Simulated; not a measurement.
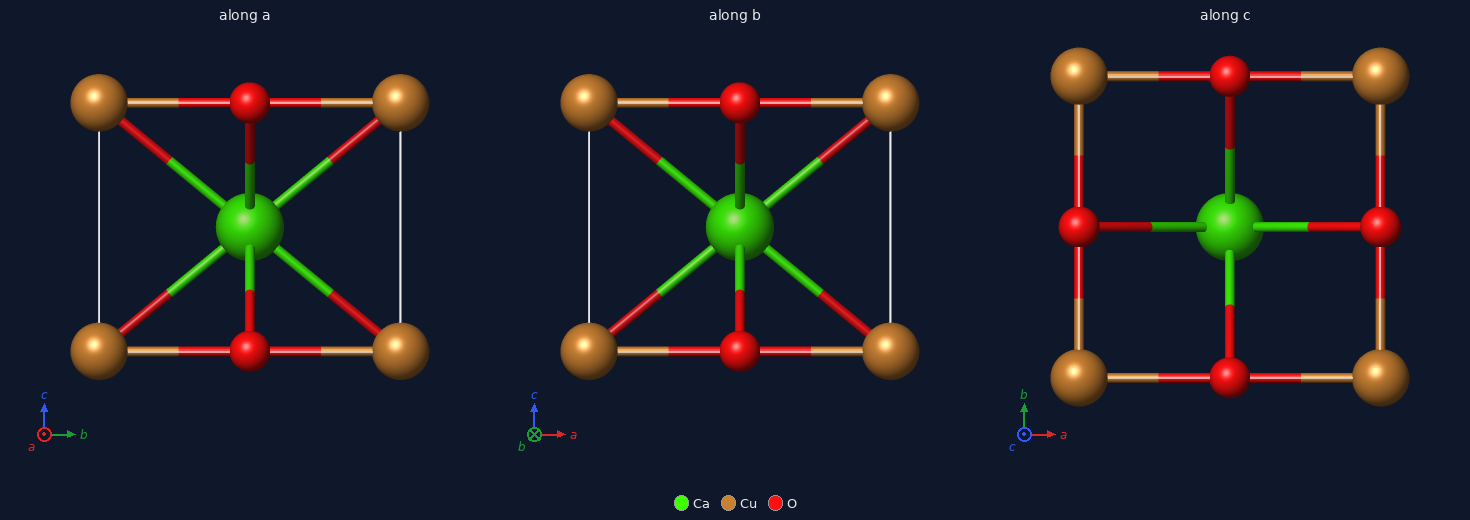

A ball-and-stick picture of a crystal structure, seen along the a axis, along the b axis and along the c axis. The edges of the conventional unit cell are marked.

Cell dimensions are a = 3.899 Å, b = 3.899 Å, c = 3.213 Å, α = 90.00°, β = 90.00°, γ = 90.00°.

Treated as bonds: Ca–O up to 3.15 Å, Cu–O up to 2.46 Å (cut-off distances).

The composition is CaCuO$_{2}$.

**Which of the 230 space groups is it?**

P4/mmm (No. 123), with Ca on 1d, Cu on 1a and O on 2f.

**What is the topology of the bonding, in broad terms?**

With all bonds counted the structure is a three-dimensional framework. Leaving out the bonds to Ca, what remains is CuO2 layers parallel to (001).

The picture shows an entry, possibly a prediction, of the Crystallography Open Database, scaled to 100.1 % of the listed volume; the geometry isn't optimised. It went into a calculation with the program.

The run behind this (8 atoms in its input) took 60 s of wall time on one thread (processor not recorded). Launch command: `dft run input.yaml --threads 1 --pin off --max-ram 2560MiB --backend cpu --events-out ev --progress --plain --runs-dir out`. The program was a development build.
